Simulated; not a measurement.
System: K$_{2}$NaCrF$_{6}$, space group Fm-3m (No. 225), 10 atoms in the cell, a database entry, rescaled.

Space group Fm-3m (No. 225). a = 8.253 Å, b = 8.253 Å, c = 8.253 Å, α = 90.00°, β = 90.00°, γ = 90.00°
```json
{"atom": "Cr", "site": "4a", "symmetry": "m-3m", "x": "0.0000", "y": "0.0000", "z": "0.0000"}
{"atom": "F", "site": "24e", "symmetry": "4m.m", "x": "0.2293", "y": "0.0000", "z": "0.0000"}
{"atom": "K", "site": "8c", "symmetry": "-43m", "x": "0.2500", "y": "0.7500", "z": "0.7500"}
{"atom": "Na", "site": "4b", "symmetry": "m-3m", "x": "0.5000", "y": "0.0000", "z": "0.0000"}
```

Level of theory: DFT with PBE, PAW plane waves, no spin polarisation, 5×5×5 k mesh, 420 eV cutoff, Fermi-Dirac smearing of 0.1 eV.

What Bader charges does it give?

The Bader charges are Cr +1.88 e, Na +0.89 e, K +0.89 e and F −0.76 e. Summed over the cell, Cr gives up most (1.9 e) and F takes most (4.6 e).

This magnetic state lies 188 meV an atom above the lowest one found. The atoms aren't at rest in this cell (largest force 0.4 eV/Å), so the relaxed material can differ.

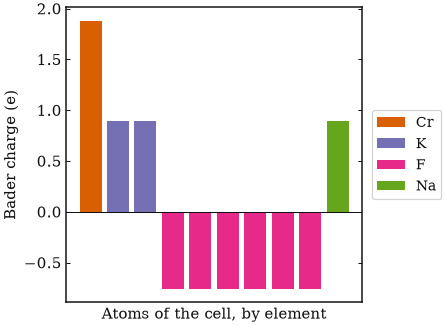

Bader charges of the atoms (positive: electrons lost).

Run time: the run behind this (10 atoms in its input) took 25 s (wall time) on 2 threads of Arm Neoverse V2, with a peak memory of 0.45 GiB. Command: `dft run input.yaml --threads 2 --pin off --max-ram 5120MiB --backend cpu --events-out ev --progress --plain --runs-dir out`. The host was shared, and the program was a development build.
